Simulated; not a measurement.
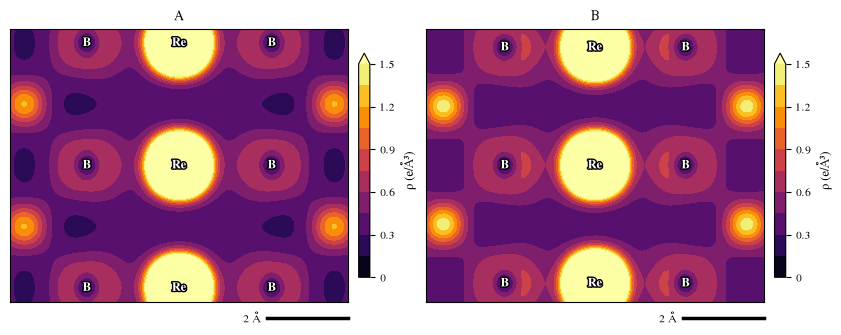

ReB2. The valence electron density of two cells that differ in size and shape, on the (11̄0) plane of each (indices in the axes of the calculation cell), at one length scale and on one colour scale: A has 10.0 Å³ an atom and B 9.1.

Computed with an electronic-structure code, DFT r2SCAN, scalar-relativistic, plane waves, PAW.

The density is the valence pseudo-density of a PAW calculation; it isn't the true density close to the nuclei.

The larger cell:

```yaml
crystal:
  lattice:
    - [3.01144, 0.00000, 0.00000]
    - [-1.50572, 2.60798, 0.00000]
    - [0.00000, 0.00000, 7.62420]
  atoms:
    - { symbol: Re, position: [0.33333, 0.66667, 0.25000] }
    - { symbol: Re, position: [0.66667, 0.33333, 0.75000] }
    - { symbol: B, position: [0.33333, 0.66667, 0.54833] }
    - { symbol: B, position: [0.66667, 0.33333, 0.04833] }
    - { symbol: B, position: [0.33333, 0.66667, 0.95167] }
    - { symbol: B, position: [0.66667, 0.33333, 0.45167] }
```

The smaller cell: a = 2.902 Å, b = 2.902 Å, c = 7.463 Å, α = 90.00°, β = 90.00°, γ = 120.00°.

What does the compression do to the bonding and the properties?

From the larger cell to the smaller, Re–B goes from 2.27 to 2.22 Å, and the density at its midpoint from 0.58 to 0.63 e/Å³; the pressure goes from −27 to 0.0 GPa.

Wall time of the runs with 6 atoms in the input: r2SCAN cell relaxation, 38 s; r2SCAN fixed-volume relaxation, 41 s. They ran on 2 threads of Arm Neoverse V2. Launch command: `dft run input.yaml --threads 2 --pin off --max-ram 5120MiB --backend cpu --events-out ev --progress --plain --runs-dir out`. Each time covers all that its run computed. The hosts were shared with other jobs. The program was a development build.
